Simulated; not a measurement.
```yaml
crystal:
  lattice:
    - [5.66120, 0.00000, 0.00000]
    - [0.00000, 5.66120, 0.00000]
    - [0.00000, 0.00000, 10.15110]
  atoms:
    - { symbol: Zn, position: [0.00000, 0.00000, 0.00000] }
    - { symbol: Zn, position: [0.50000, 0.50000, 0.50000] }
    - { symbol: Zn, position: [0.00000, 0.50000, 0.25000] }
    - { symbol: Zn, position: [0.50000, 0.00000, 0.75000] }
    - { symbol: Cl, position: [0.22711, 0.25000, 0.12500] }
    - { symbol: Cl, position: [0.72711, 0.75000, 0.62500] }
    - { symbol: Cl, position: [0.75000, 0.27289, 0.37500] }
    - { symbol: Cl, position: [0.25000, 0.77289, 0.87500] }
    - { symbol: Cl, position: [0.27289, 0.25000, 0.62500] }
    - { symbol: Cl, position: [0.77289, 0.75000, 0.12500] }
    - { symbol: Cl, position: [0.25000, 0.72711, 0.37500] }
    - { symbol: Cl, position: [0.75000, 0.22711, 0.87500] }
```

Space group I-42d; changed on purpose from its base cell (volume × 0.94, shape and atoms relaxed).

Method: DFT PBE, scalar-relativistic, plane waves, PAW.

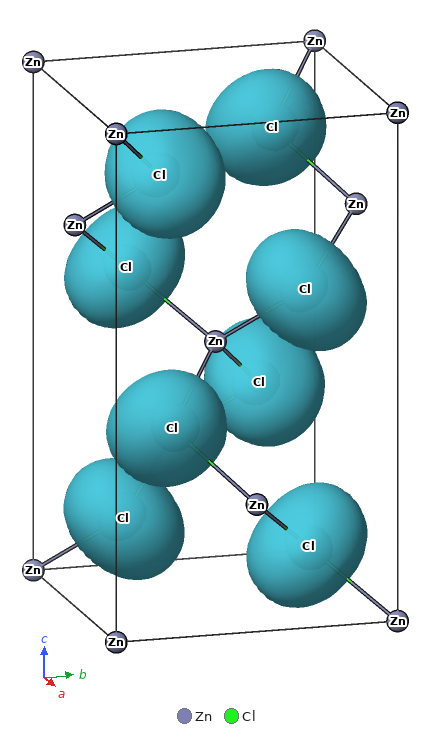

ZnCl2. Isosurface of the ELF at 0.75 (cyan), seen slightly off an axis. Core shells and regions of very low density are left out. Sticks mark near contacts.

In a PAW calculation such maps are meaningful between the atoms, not at the nuclei.

> Where are the electrons localised?

At this value the surface marks out eight regions wrapped around Cl (the valence shell of each), counted in one cell of 12 atoms. Regions shared between cells count once. Profiles from the grid: Zn–Cl (2.29 Å): the ELF peaks at about 0.85 in the valence shell of Cl, 0.8 Å from its nucleus, and is about 0.45 at the midpoint.

> Does the calculation give a band gap?

It is gapped, with a Kohn–Sham gap of 4.1 eV on the k-point mesh, an upper bound to the gap of this method.

Cost: the PBE fixed-volume relaxation behind this (6 atoms in its input) took 2.4 min on one thread (processor not recorded). Launch command: `dft run input.yaml --threads 1 --pin off --max-ram 2560MiB --backend cpu --events-out ev --progress --plain --runs-dir out`. The program was a development build.
